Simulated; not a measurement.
Consider this structure.

```
Fe Ni
1.0
     3.54425    0.00000    0.00000
     0.00000    3.54425    0.00000
     0.00000    0.00000    3.54425
Fe Ni
1 3
Cartesian
  0.0000 0.0000 0.0000
  0.0000 1.7721 1.7721
  1.7721 0.0000 1.7721
  1.7721 1.7721 0.0000
```

Question: Work out the structure from the coordinates.

Answer: Formula: FeNi3. Symmetry: Pm-3m (No. 221), primitive cubic lattice. It belongs to the family called Cu₃Au (L1₂) type. The cell has 4 atoms, namely 1 Fe, 3 Ni. The neighbours of Fe are twelve Ni in a cuboctahedral arrangement at 2.51 Å. Ni is coordinated by eight Ni and four Fe in a cuboctahedral arrangement (2.51 Å to Ni, 2.51 Å to Fe). The bonds build a three-dimensional framework.

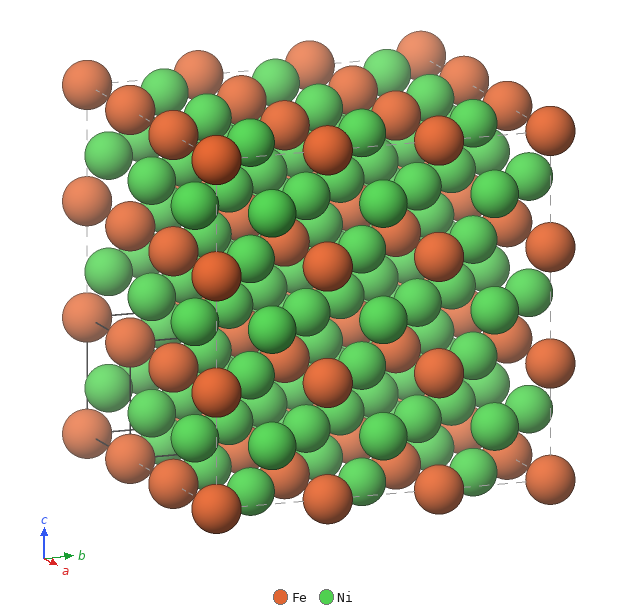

Spheres-only model, viewed slightly off an axis. The picture spans 3×3×3 cells, one conventional unit cell being drawn with solid lines.

Starting structure: a structure as deposited in the Crystallography Open Database. A relaxation with the program, DFT PBE, scalar-relativistic, plane waves, PAW gave the geometry drawn.

Time and hardware: the PBE cell relaxation behind this (4 atoms in its input) needed 2.1 min of wall time on one thread of Arm Neoverse V2, with a peak memory of 0.62 GiB. The host was shared, so the time is rough. The program was a development build.
